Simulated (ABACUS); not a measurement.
## Electronic-structure run of KCl

- system: KCl (2 atoms in the cell)
- method: Kohn-Sham DFT of a periodic cell, rPW86PBE, GBRV ultrasoft 1.5 PBE, no spin polarisation (ABACUS 3.10.1)

The structure derives from an entry of the Crystallography Open Database. It belongs to a series of runs on one base structure; here: bands on the converged density.

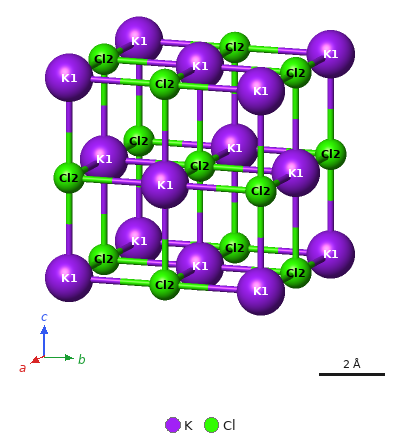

Figure 1. The input geometry (ball-and-stick view of the cell 4 times as large as that of the calculation, set on its symmetry axes, seen slightly off an axis; atoms are numbered from 1 in the order of the input). Near neighbours in the crystal (not all of them lie inside the picture): K has 6 Cl at 3.15 Å; Cl has 6 K at 3.15 Å.

Key numbers

| quantity | value |
| --- | --- |
| outcome | converged |
| space group (tolerance 0.01 Å) | Fm-3m (225) |
| electrons treated | 16 |
| Fermi energy of the self-consistent step | 3.337 eV |
| gap on the band path | 5.04 eV |
| hardware | 4 threads of Intel Xeon @ 2.50GHz (Skylake/Cascade Lake), 64 GiB of memory available, shared host |
| wall time | 17 s (CPU time 69 s) |
| peak memory | 0.84 GiB |

The input
```
INPUT_PARAMETERS
suffix              KCl
calculation         nscf
basis_type          pw
pseudo_dir          ./
symmetry            -1
dft_functional      GGA_X_RPW86+GGA_C_PBE
ecutwfc             40.0
pseudo_rcut         10
nspin               1
nbands              18
ks_solver           dav
smearing_method     fd
smearing_sigma      0.00367493
scf_thr             1e-08
scf_nmax            100
mixing_type         broyden
mixing_beta         0.7
ecutrho             320.0
init_chg            file
pw_diag_thr         1e-07
out_band            1
kpar                4
```

File STRU
```
ATOMIC_SPECIES
K 39.0983 k_pbe_v1.4.uspp.F.UPF
Cl 35.4500 cl_pbe_v1.4.uspp.F.UPF

LATTICE_CONSTANT
1.8897261246

LATTICE_VECTORS
0.0000000000 3.1464700000 3.1464700000
3.1464700000 0.0000000000 3.1464700000
3.1464700000 3.1464700000 0.0000000000

ATOMIC_POSITIONS
Direct

K
0.0
1
0.0000000000 0.0000000000 0.0000000000 1 1 1

Cl
0.0
1
0.5000000000 0.5000000000 0.5000000000 1 1 1
```

File KPT
```
K_POINTS
12
Line
0.00000000 0.00000000 0.00000000 10 // G
0.50000000 0.00000000 0.50000000 10 // X
0.50000000 0.25000000 0.75000000 10 // W
0.37500000 0.37500000 0.75000000 10 // K
0.00000000 0.00000000 0.00000000 10 // G
0.50000000 0.50000000 0.50000000 10 // L
0.62500000 0.25000000 0.62500000 10 // U
0.50000000 0.25000000 0.75000000 10 // W
0.50000000 0.50000000 0.50000000 10 // L
0.37500000 0.37500000 0.75000000 1 // K
0.62500000 0.25000000 0.62500000 10 // U
0.50000000 0.00000000 0.50000000 1 // X
```

Launched with:
```bash
OMP_NUM_THREADS=1 mpirun -np 4 abacus > log
```

What the program printed
```
ABACUS v3.10.1

               Atomic-orbital Based Ab-initio Computation at UStc

 ------------------------------------------------------------------------------------

 READING GENERAL INFORMATION
                           global_out_dir = OUT.KCl/
                           global_in_card = INPUT
                               pseudo_dir = ./
                              orbital_dir =
                                    DSIZE = 4
                                    GSIZE = 1

 READING UNITCELL INFORMATION
                                    ntype = 2
                  lattice constant (Bohr) = 1.88973
              lattice constant (Angstrom) = 1

 READING ATOM TYPE 1
                               atom label = K
                      L=0, number of zeta = 1
                      L=1, number of zeta = 1
                      L=2, number of zeta = 1
             number of atom for this type = 1

 READING ATOM TYPE 2
                               atom label = Cl
                      L=0, number of zeta = 1
                      L=1, number of zeta = 1
                      L=2, number of zeta = 1
             number of atom for this type = 1

                        TOTAL ATOM NUMBER = 2
DIRECT COORDINATES
    atom                   x                   y                   z     mag                  vx                  vy                  vz
taud_K1            0.0000000000        0.0000000000        0.0000000000  0.0000        0.0000000000        0.0000000000        0.0000000000
taud_Cl1            0.5000000000        0.5000000000        0.5000000000  0.0000        0.0000000000        0.0000000000        0.0000000000

                          Volume (Bohr^3) = 420.434
                             Volume (A^3) = 62.3018

 Lattice vectors: (Cartesian coordinate: in unit of a_0)
                   +0            +3.14647            +3.14647
             +3.14647                  +0            +3.14647
             +3.14647            +3.14647                  +0
 Reciprocal vectors: (Cartesian coordinate: in unit of 2 pi/a_0)
            -0.158908           +0.158908           +0.158908
            +0.158908           -0.158908           +0.158908
            +0.158908           +0.158908           -0.158908
 The esolver type has been set to : ksdft_pw

                PAO radial cut off (Bohr) = 10

 Read in pseudopotential file is k_pbe_v1.4.uspp.F.UPF
                     pseudopotential type = US
          exchange-correlation functional = PBE
                 nonlocal core correction = 1
                        valence electrons = 9
                                     lmax = 2
                           number of zeta = 4
                     number of projectors = 6
                           L of projector = 0
                           L of projector = 0
                           L of projector = 1
                           L of projector = 1
                           L of projector = 2
                           L of projector = 2
 XC functional updated to : GGA_X_RPW86+GGA_C_PBE
          exchange-correlation functional = GGA_X_RPW86+GGA_C_PBE
                PAO radial cut off (Bohr) = 10

 Read in pseudopotential file is cl_pbe_v1.4.uspp.F.UPF
                     pseudopotential type = US
          exchange-correlation functional = PBE
                 nonlocal core correction = 1
                        valence electrons = 7
                                     lmax = 2
                           number of zeta = 2
                     number of projectors = 6
                           L of projector = 0
                           L of projector = 0
                           L of projector = 1
                           L of projector = 1
                           L of projector = 2
                           L of projector = 2
 XC functional updated to : GGA_X_RPW86+GGA_C_PBE
          exchange-correlation functional = GGA_X_RPW86+GGA_C_PBE
     initial pseudo atomic orbital number = 12

 SETUP THE ELECTRONS NUMBER
             electron number of element K = 9
       total electron number of element K = 9
            electron number of element Cl = 7
      total electron number of element Cl = 7
            AUTOSET number of electrons:  = 16
                           occupied bands = 8
                                   NBANDS = 18
                                   NLOCAL = 18

%%%%%%%%%%%%%%%%%%%%%%%%%%%%%%%%%%%%%%%%%%%%%%%%%%%%%%%%%%%%%%%%%%%%%%%%%%%%%%%%%%%%%%%%%%%%%%%%%%%%%%%%%%
 Warning: the number of valence electrons in pseudopotential > 1 for K: [Ar] 4s1
 Pseudopotentials with additional electrons can yield (more) accurate outcomes, but may be less efficient.
 If you're confident that your chosen pseudopotential is appropriate, you can safely ignore this warning.
%%%%%%%%%%%%%%%%%%%%%%%%%%%%%%%%%%%%%%%%%%%%%%%%%%%%%%%%%%%%%%%%%%%%%%%%%%%%%%%%%%%%%%%%%%%%%%%%%%%%%%%%%%

 SETUP THE PLANE WAVE BASIS
 energy cutoff for charge/potential (unit:Ry) = 160
            fft grid for charge/potential = [ 36, 36, 36 ]
                        fft grid division = [ 1, 1, 1 ]
        big fft grid for charge/potential = [ 48, 48, 48 ]
                                     nbxx = 110592
                                     nrxx = 46656

 SETUP PLANE WAVES FOR CHARGE/POTENTIAL
                    number of plane waves = 14331
                         number of sticks = 769

 PARALLEL PW FOR CHARGE/POTENTIAL
     PROC   COLUMNS(POT)             PW
        1            769          14331
 --------------- sum -------------------
        1            769          14331
                            number of |g| = 193
                                  max |g| = 14.4188
                                  min |g| = 0

 energy cutoff for dense charge/potential (unit:Ry) = 320
      fft grid for dense charge/potential = [ 48, 48, 48 ]
                                     nrxx = 110592

 SETUP PLANE WAVES FOR dense CHARGE/POTENTIAL
                    number of plane waves = 40677
                         number of sticks = 1555

 PARALLEL PW FOR dense CHARGE/POTENTIAL
     PROC   COLUMNS(POT)             PW
        1           1555          40677
 --------------- sum -------------------
        1           1555          40677
                            number of |g| = 384
                                  max |g| = 28.8881
                                  min |g| = 0

----------- Double Check Mixing Parameters Begin ------------
mixing_type: broyden
mixing_beta: 0.7
mixing_gg0: 1
mixing_gg0_min: 0.1
mixing_ndim: 8
----------- Double Check Mixing Parameters End ------------

 SETUP K-POINTS
                                    nspin = 1
                                   nkstot = 102
K-POINTS DIRECT COORDINATES
 KPOINTS    DIRECT_X    DIRECT_Y    DIRECT_Z  WEIGHT
       1  0.00000000  0.00000000  0.00000000  1.0000
       2  0.05000000  0.00000000  0.05000000  1.0000
       3  0.10000000  0.00000000  0.10000000  1.0000
       4  0.15000000  0.00000000  0.15000000  1.0000
       5  0.20000000  0.00000000  0.20000000  1.0000
       6  0.25000000  0.00000000  0.25000000  1.0000
       7  0.30000000  0.00000000  0.30000000  1.0000
       8  0.35000000  0.00000000  0.35000000  1.0000
       9  0.40000000  0.00000000  0.40000000  1.0000
      10  0.45000000  0.00000000  0.45000000  1.0000
      11  0.50000000  0.00000000  0.50000000  1.0000
      12  0.50000000  0.02500000  0.52500000  1.0000
      13  0.50000000  0.05000000  0.55000000  1.0000
      14  0.50000000  0.07500000  0.57500000  1.0000
      15  0.50000000  0.10000000  0.60000000  1.0000
      16  0.50000000  0.12500000  0.62500000  1.0000
      17  0.50000000  0.15000000  0.65000000  1.0000
      18  0.50000000  0.17500000  0.67500000  1.0000
      19  0.50000000  0.20000000  0.70000000  1.0000
      20  0.50000000  0.22500000  0.72500000  1.0000
      21  0.50000000  0.25000000  0.75000000  1.0000
      22  0.48750000  0.26250000  0.75000000  1.0000
      23  0.47500000  0.27500000  0.75000000  1.0000
      24  0.46250000  0.28750000  0.75000000  1.0000
      25  0.45000000  0.30000000  0.75000000  1.0000
      26  0.43750000  0.31250000  0.75000000  1.0000
      27  0.42500000  0.32500000  0.75000000  1.0000
      28  0.41250000  0.33750000  0.75000000  1.0000
      29  0.40000000  0.35000000  0.75000000  1.0000
      30  0.38750000  0.36250000  0.75000000  1.0000
[... 72 further k points ...]

           k-point number in this process = 26
       minimum distributed K point number = 25

[... K-POINTS CARTESIAN COORDINATES: 26 rows ...]

[... K-POINTS DIRECT COORDINATES: 26 rows ...]

 SETUP PLANE WAVES FOR WAVE FUNCTIONS
     energy cutoff for wavefunc (unit:Ry) = 40
              fft grid for wave functions = [ 36, 36, 36 ]
                    number of plane waves = 2397
                         number of sticks = 241

 PARALLEL PW FOR WAVE FUNCTIONS
     PROC   COLUMNS(POT)             PW
        1            241           2397
 --------------- sum -------------------
        1            241           2397

 SETUP NONLOCAL PSEUDOPOTENTIALS IN PLANE WAVE BASIS
 K non-local projectors:
 projector 1 L=0
 projector 2 L=0
 projector 3 L=1
 projector 4 L=1
 projector 5 L=2
 projector 6 L=2
 Cl non-local projectors:
 projector 1 L=0
 projector 2 L=0
 projector 3 L=1
 projector 4 L=1
 projector 5 L=2
 projector 6 L=2
      TOTAL NUMBER OF NONLOCAL PROJECTORS = 36

 Init Non-Local PseudoPotential table :
 Init Non-Local-Pseudopotential done.

                                     npwx = 1820

 Make real space PAO into reciprocal space.
       max mesh points in Pseudopotential = 731
     dq(describe PAO in reciprocal space) = 0.01
                                    max q = 763

 number of pseudo atomic orbitals for K is 4
WARNING: norm of atomic wavefunction # 3 of atomic type K is 0.996576, renormalized
WARNING: norm of atomic wavefunction # 4 of atomic type K is 0.969827, renormalized

 number of pseudo atomic orbitals for Cl is 2

 -------------------------------------------
 NONSELF-CONSISTENT
 -------------------------------------------
                                 init_chg = file
 try to read charge from file
 Read in the charge density: OUT.KCl//KCl-CHARGE-DENSITY.restart

 PW ALGORITHM --------------- ION=   1  ELEC=   1--------------------------------
 k(1/102) Iter steps (avg)=21 threshold=1e-07
 k(2/102) Iter steps (avg)=25 threshold=1e-07
 k(3/102) Iter steps (avg)=18 threshold=1e-07
 k(4/102) Iter steps (avg)=17 threshold=1e-07
 k(5/102) Iter steps (avg)=19 threshold=1e-07
 k(6/102) Iter steps (avg)=19 threshold=1e-07
 k(7/102) Iter steps (avg)=20 threshold=1e-07
 k(8/102) Iter steps (avg)=19 threshold=1e-07
 k(9/102) Iter steps (avg)=28 threshold=1e-07
 k(10/102) Iter steps (avg)=24 threshold=1e-07
 k(11/102) Iter steps (avg)=18 threshold=1e-07
 k(12/102) Iter steps (avg)=27 threshold=1e-07
 k(13/102) Iter steps (avg)=58 threshold=1e-07
 k(14/102) Iter steps (avg)=36 threshold=1e-07
 k(15/102) Iter steps (avg)=37 threshold=1e-07
 k(16/102) Iter steps (avg)=25 threshold=1e-07
 k(17/102) Iter steps (avg)=59 threshold=1e-07
 k(18/102) Iter steps (avg)=45 threshold=1e-07
 k(19/102) Iter steps (avg)=32 threshold=1e-07
 k(20/102) Iter steps (avg)=26 threshold=1e-07
 k(21/102) Iter steps (avg)=29 threshold=1e-07
 k(22/102) Iter steps (avg)=27 threshold=1e-07
 k(23/102) Iter steps (avg)=31 threshold=1e-07
 k(24/102) Iter steps (avg)=27 threshold=1e-07
 k(25/102) Iter steps (avg)=25 threshold=1e-07
 k(26/102) Iter steps (avg)=29 threshold=1e-07
[... levels at 26 k points of this process ...]

 Density error is 0.00000000000
                          Error Threshold = 1.00000000000e-07
----------------------------------------------------------
     Energy           Rydberg                 eV
----------------------------------------------------------
 E_KohnSham     -90.8036963436       -1235.4476697354
 E_KS(sigma->0) -90.8036963436       -1235.4476697354
 E_Harris       -90.8036963436       -1235.4476697354
 E_band         -9.7303718190        -132.3885003970
 E_one_elec     -30.2705272899       -411.8516526067
 E_Hartree      19.9634923231        271.6172475727
 E_xc           -18.8297813317       -256.1923182051
 E_Ewald        -61.6668800451       -839.0209464964
 E_entropy(-TS) 0.0000000000         0.0000000000
 E_descf        0.0000000000         0.0000000000
 E_exx          0.0000000000         0.0000000000
 E_Fermi        0.2463225617         3.3513903846
----------------------------------------------------------

 charge density convergence is achieved
 final etot is -1235.4476697 eV
 EFERMI = 3.3513903846 eV

 STATE ENERGY(eV) AND OCCUPATIONS    NSPIN == 1
 1/26 kpoint (Cartesian) = 0.0000 0.0000 0.0000 (1807 pws)
       1       -26.4394      0.0196078
       2       -11.2837      0.0196078
       3       -9.87634      0.0196078
       4       -9.87634      0.0196078
       5       -9.87634      0.0196078
       6       0.830702      0.0196078
       7       0.830702      0.0196078
       8       0.830702      0.0196078
       9        5.86870    2.67514e-24
      10        9.08845    2.89016e-52
      11        9.08845    2.89016e-52
      12        9.08845    2.89015e-52
      13        9.98552    4.66809e-60
      14        9.98552    4.66808e-60
      15        13.6759        0.00000
      16        16.8173        0.00000
      17        16.8173        0.00000
      18        16.8173        0.00000

 2/26 kpoint (Cartesian) = 0.0000 0.015891 0.0000 (1820 pws)
       1       -26.4391      0.0196078
       2       -11.2909      0.0196078
       3       -9.87802      0.0196078
       4       -9.87802      0.0196078
       5       -9.86579      0.0196078
       6       0.777998      0.0196078
       7       0.823189      0.0196078
       8       0.823189      0.0196078
       9        5.95325    4.93152e-25
      10        9.01159    1.34454e-51
      11        9.15394    7.80048e-53
      12        9.15394    7.80048e-53
      13        10.0053    3.14329e-60
      14        10.0563    1.13275e-60
      15        13.8084        0.00000
      16        16.6072        0.00000
      17        16.6072        0.00000
      18        16.8381        0.00000

 3/26 kpoint (Cartesian) = 0.0000 0.031782 0.0000 (1820 pws)
       1       -26.4381      0.0196078
       2       -11.3086      0.0196078
       3       -9.88191      0.0196078
       4       -9.88191      0.0196078
       5       -9.83849      0.0196078
       6       0.640954      0.0196078
       7       0.802040      0.0196078
       8       0.802040      0.0196078
       9        6.18609    4.68359e-27
      10        8.80800    7.88658e-50
      11        9.34732    1.63108e-54
      12        9.34732    1.63108e-54
      13        10.0636    9.78957e-61
      14        10.2602    1.91854e-62
      15        14.1730        0.00000
      16        16.1477        0.00000
      17        16.1477        0.00000
      18        16.7343        0.00000

 4/26 kpoint (Cartesian) = 0.0000 0.047672 0.0000 (1800 pws)
       1       -26.4365      0.0196078
       2       -11.3279      0.0196078
       3       -9.88761      0.0196078
       4       -9.88761      0.0196078
       5       -9.80762      0.0196078
       6       0.467325      0.0196078
       7       0.770932      0.0196078
       8       0.770932      0.0196078
       9        6.52110    5.76349e-30
      10        8.53379    1.89948e-47
      11        9.65946    3.17126e-57
      12        9.65946    3.17126e-57
      13        10.1573    1.50323e-61
      14        10.5684    4.04072e-65
      15        14.6911        0.00000
      16        15.6256        0.00000
      17        15.6256        0.00000
      18        15.6497        0.00000

 5/26 kpoint (Cartesian) = 0.0000 0.063563 0.0000 (1808 pws)
       1       -26.4346      0.0196078
       2       -11.3390      0.0196078
       3       -9.89565      0.0196078
       4       -9.89565      0.0196078
       5       -9.78978      0.0196078
       6       0.304734      0.0196078
       7       0.734689      0.0196078
       8       0.734689      0.0196078
       9        6.91451    2.20589e-33
      10        8.23924    6.87248e-45
      11        10.0751    7.78596e-61
      12        10.0751    7.78595e-61
      13        10.2804    1.28216e-62
      14        10.9217    3.44653e-68
      15        14.6147        0.00000
      16        15.1211        0.00000
      17        15.1211        0.00000
      18        15.2592        0.00000

 6/26 kpoint (Cartesian) = 0.0000 0.079454 0.0000 (1812 pws)
       1       -26.4325      0.0196078
       2       -11.3349      0.0196078
       3       -9.90437      0.0196078
       4       -9.90437      0.0196078
       5       -9.79563      0.0196078
       6       0.185154      0.0196078
       7       0.698112      0.0196078
       8       0.698112      0.0196078
       9        7.33754    4.66828e-37
      10        7.95809    1.90172e-42
      11        10.4245    7.18596e-64
      12        10.5723    3.73658e-65
      13        10.5723    3.73658e-65
      14        11.2268    7.72019e-71
      15        13.6739        0.00000
      16        14.6774        0.00000
      17        14.6774        0.00000
      18        15.7524        0.00000

[... levels at 20 further k points ...]

 --------------------------------------------
 !FINAL_ETOT_IS -1235.447669735387 eV
 --------------------------------------------

 Output bands in file: OUT.KCl/BANDS_1.dat
```

Standard output
```
ABACUS v3.10.1

               Atomic-orbital Based Ab-initio Computation at UStc

 dft_functional readin is: GGA_X_RPW86+GGA_C_PBE
 dft_functional in pseudopot file is: PBE
 Please make sure this is what you need
 dft_functional readin is: GGA_X_RPW86+GGA_C_PBE
 dft_functional in pseudopot file is: PBE
 Please make sure this is what you need

%%%%%%%%%%%%%%%%%%%%%%%%%%%%%%%%%%%%%%%%%%%%%%%%%%%%%%%%%%%%%%%%%%%%%%%%%%%%%%%%%%%%%%%%%%%%%%%%%%%%%%%%%
 Warning: the number of valence electrons in pseudopotential > 1 for K: [Ar] 4s1
 Pseudopotentials with additional electrons can yield (more) accurate outcomes, but may be less efficient.
 If you're confident that your chosen pseudopotential is appropriate, you can safely ignore this warning.
%%%%%%%%%%%%%%%%%%%%%%%%%%%%%%%%%%%%%%%%%%%%%%%%%%%%%%%%%%%%%%%%%%%%%%%%%%%%%%%%%%%%%%%%%%%%%%%%%%%%%%%%%

 UNIFORM GRID DIM        : 36 * 36 * 36
 UNIFORM GRID DIM(BIG)   : 48 * 48 * 48
 UNIFORM GRID DIM(DENSE) : 48 * 48 * 48
func,idGGA_X_RPW86 144
func,idGGA_C_PBE 130
 ---------------------------------------------------------
 ---------------------------------------------------------
 SPIN    KPOINTS         PROCESSORS  THREADS
 1       102             4           4
 ---------------------------------------------------------
 Use plane wave basis
 ---------------------------------------------------------
 ELEMENT NATOM       XC
 K       1
 Cl      1
 ---------------------------------------------------------
 Initial plane wave basis and FFT box
 ---------------------------------------------------------
 -------------------------------------------
 NONSELF-CONSISTENT :
 -------------------------------------------
 START CHARGE      : file
 ITER       ETOT/eV          EDIFF/eV         DRHO     TIME/s
 DA1     -1.23544767e+03   0.00000000e+00   0.0000e+00  11.67
```
